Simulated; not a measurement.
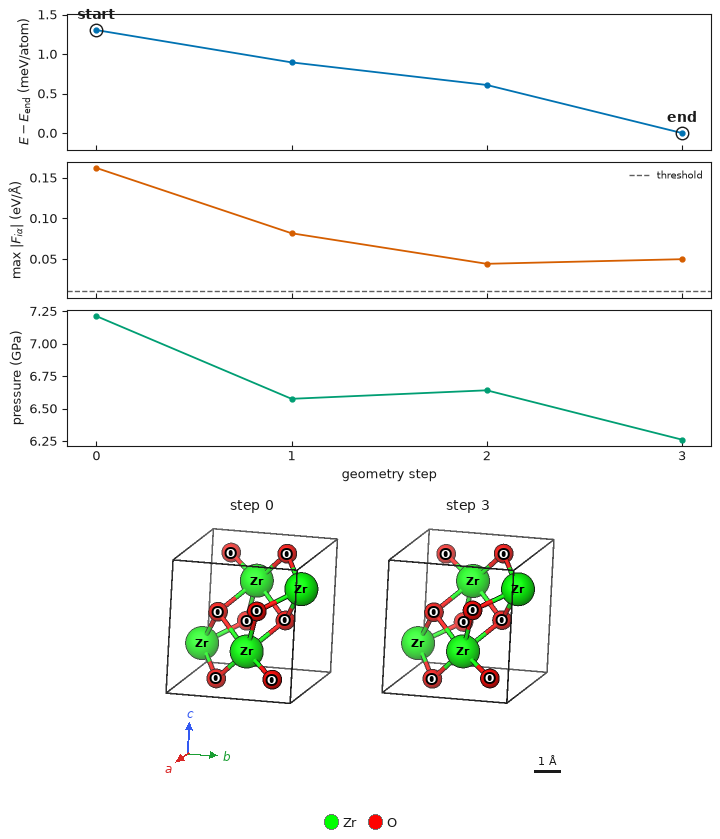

First and last geometry of a relaxation of solid ZrO2 (set up in P2_1/c), with the history of the run. The picture is a ball-and-stick view of the cell of the calculation, seen slightly off an axis.

Case: volume × 0.97, shape and atoms relaxed.

The calculation used an electronic-structure code, DFT PBE, scalar-relativistic, plane waves, PAW.

Input
```yaml
crystal:
  lattice:
    - [5.1372647685, 0.0, -0.0242047387]
    - [0.0, 5.1889495902, 0.0]
    - [-0.870584146, 0.0, 5.2522085914]
  atoms:
    - { symbol: Zr, position: [0.2757682558, 0.0437749751, 0.2100198029] }
    - { symbol: Zr, position: [0.7242317442, 0.5437749751, 0.2899801971] }
    - { symbol: Zr, position: [0.7242317442, 0.9562250249, 0.7899801971] }
    - { symbol: Zr, position: [0.2757682558, 0.4562250249, 0.7100198029] }
    - { symbol: O, position: [0.4509608699, 0.7567246694, 0.4755524508] }
    - { symbol: O, position: [0.5490391301, 0.2567246694, 0.0244475492] }
    - { symbol: O, position: [0.5490391301, 0.2432753306, 0.5244475492] }
    - { symbol: O, position: [0.4509608699, 0.7432753306, 0.9755524508] }
    - { symbol: O, position: [0.0649807744, 0.3263205797, 0.350036158] }
    - { symbol: O, position: [0.9350192256, 0.8263205797, 0.149963842] }
    - { symbol: O, position: [0.9350192256, 0.6736794203, 0.649963842] }
    - { symbol: O, position: [0.0649807744, 0.1736794203, 0.850036158] }
basis:
  ecutwfc: 420
kpoints:
  mp_grid: { grid: [6, 6, 6] }
hamiltonian:
  xc: pbe
scf:
  occupations: { method: gaussian, width: 0.02 }
output:
  forces: true
  stress: true
  eigenvalues: true
relax:
  adjacent_minimum: "off"
  f_tol: 0.01
  max_steps: 30
  cell: { stress_tol: 0.1, fix: [volume] }
```

Run as
```bash
dft run input.yaml --threads 2 --pin off --max-ram 5120MiB --backend cpu --events-out ev --progress --plain --runs-dir out
```

> What do the curves and the structures tell?

The run was cut off at its time limit before it had confirmed the relaxation, so the last structure need not be the relaxed one. The largest moves relative to the cell, 0.057 Å, are those of O9, O10, O11 and O12. O10 goes along [−1 2 2]. Largest moves by element: O 0.057 Å, Zr 0.007 Å. The drawn cell changes at constant volume: a 5.137 → 5.127 Å (−0.2 %), b 5.189 → 5.213 Å (+0.5 %), c 5.324 → 5.306 Å (−0.3 %), β 99.7° → 99.4°. Among the contacts that change: Zr1–Zr3 3.500 → 3.473 Å, Zr1–O8 2.275 → 2.256 Å, Zr1–O6 2.153 → 2.166 Å, Zr1–O12 2.145 → 2.157 Å. The space group stays P2_1/c (No. 14). After 3 geometry steps the energy has fallen by 1.3 meV per atom. The largest force component goes from 0.16 to 0.05 eV/Å. The pressure goes from 7.21 to 6.26 GPa. Cost: 4.3 min on 2 threads of AMD EPYC 7571 (shared host), peak memory 0.81 GiB.
